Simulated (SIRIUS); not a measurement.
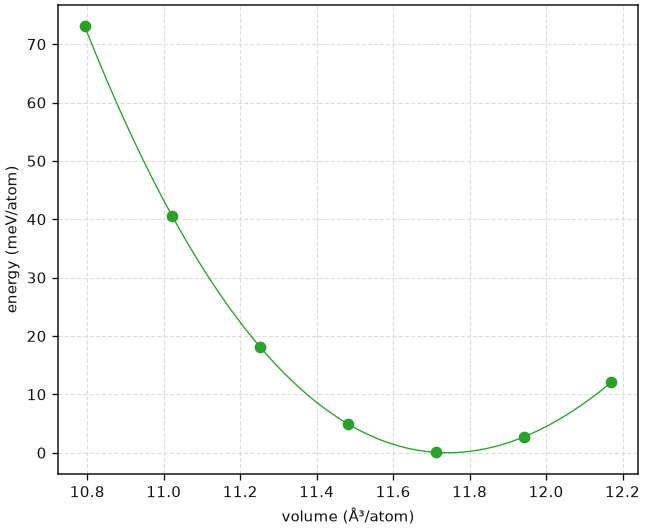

The figure shows the energy against volume.

Computed with SIRIUS 7.12.0: plane-wave DFT, no spin polarisation; energies at scaled volumes of the given cell, shape and fractions fixed, counted from the fit's minimum, third-order Birch-Murnaghan fit. Level: PBE.

Question: For which of these solids was it computed?
A. HfN, Fm-3m (No. 225)
B. Nb, Im-3m (No. 229)
C. Ru, P6_3/mmc (No. 194)

Answer: A, HfN: energy from 0.07 meV/atom to 73.14 meV/atom, V0 11.74 Å³/atom, B0 263 GPa. The others give: Ru, energy from 0.16 meV/atom to 88.23 meV/atom, V0 13.8 Å³/atom, B0 311 GPa; Nb, energy from 0.12 meV/atom to 52.19 meV/atom, V0 18.12 Å³/atom, B0 171 GPa.

For HfN, limits of the calculation: coarse k mesh.

For Ru, limits of the calculation: coarse k mesh; the atomic fractions, and in a volume scan the shape, are frozen while scaling, which makes layered, chain and framework solids too stiff.

Cost: 3 timed runs behind this took 47 to 91 s of wall time each, on one thread of various AMD EPYC and Intel Xeon processors. The hosts were shared with other jobs, which can slow a run.
